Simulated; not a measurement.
Consider SrTiO3.

Input file:

```
crystal:
  lattice:
    - [-2.7589050186, 2.7589050186, 3.9136137928]
    - [2.7589050186, -2.7589050186, 3.9136137928]
    - [2.7589050186, 2.7589050186, -3.9136137928]
  atoms:
    - { symbol: Sr, position: [0.75, 0.25, 0.5] }
    - { symbol: Sr, position: [0.25, 0.75, 0.5] }
    - { symbol: Ti, position: [0.0, 0.0, 0.0] }
    - { symbol: Ti, position: [0.5, 0.5, 0.0] }
    - { symbol: O, position: [0.7669008901, 0.2669008901, 0.0338017802] }
    - { symbol: O, position: [0.2669008901, 0.2330991099, 0.5] }
    - { symbol: O, position: [0.7330991099, 0.7669008901, 0.5] }
    - { symbol: O, position: [0.2330991099, 0.7330991099, 0.9661982198] }
    - { symbol: O, position: [0.75, 0.75, 0.0] }
    - { symbol: O, position: [0.25, 0.25, 0.0] }
kpoints:
  mp_grid: { grid: [6, 6, 6] }
  band_path:
    path:
      - [0.0, 0.0, 0.0]
      - [0.0, 0.0, 0.5]
      - [0.25, 0.25, 0.25]
      - [0.0, 0.5, 0.0]
      - [0.5, 0.5, -0.5]
      - [0.3742388936, 0.6257611064, -0.3742388936]
      - [-0.3742388936, 0.3742388936, 0.3742388936]
      - [-0.2484777872, 0.2484777872, 0.5]
      - [0.5, 0.5, -0.2484777872]
      - [-0.005208, 0.005208, 0.0]
    npoints: 1
hamiltonian:
  xc: r2scan
scf:
  occupations: { method: fixed }
  n_extra_bands: 6
output:
  forces: true
  stress: true
  eigenvalues: true
  write_density: true
  write_potential: true
  elf: true
  volumetric_format: npy
```

Launched as:

```sh
dft run input.yaml --threads 2 --pin off --max-ram 29491MiB --backend cpu --events-out ev --progress --plain --runs-dir out
```

Below, planes, directions and counts refer to the conventional cell (a = 5.52 Å, b = 5.52 Å, c = 7.83 Å, α = 90.00°, β = 90.00°, γ = 90.00°).

Space group I4/mcm; a cell that goes back to a database of computed crystals (as listed there, or changed since), not necessarily the ambient phase; started from the database structure prototype, which need not be the ambient phase; computed without spin polarisation.

These are results of an electronic-structure code, DFT, r2SCAN, plane waves, PAW, not measurements.

**Predict the valence pseudo-density and electron localisation function between the atoms.**

Ti–O (1.96 Å): ρ at the midpoint is about 0.7 e/Å³; the ELF peaks at about 0.80 in the valence shell of O, 0.6 Å from its nucleus, and is about 0.20 at the midpoint (no shared electron pair shows on this line).
Sr–O (2.76 Å): ρ is about 0.14 e/Å³ halfway; the ELF is about 0.05 at the midpoint (an ionic contact with no shared pair).

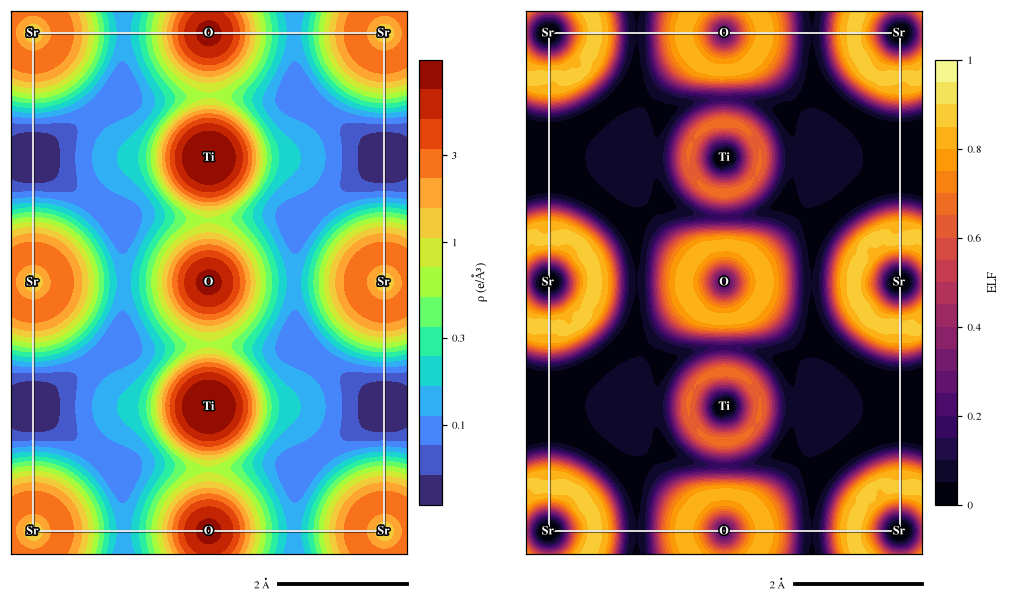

Computed valence pseudo-density and electron localisation function on the (010) plane of the conventional cell, in this order. 

Core electrons are frozen (PAW), and the valence fields are smoothed inside the atomic spheres.

Time and hardware: the r2SCAN single point behind this (10 atoms in its input) took 13 s of wall time on 2 threads of AMD EPYC 7R13 (Zen 3), with a peak memory of 0.91 GiB. The host was shared, and the program was a development build.
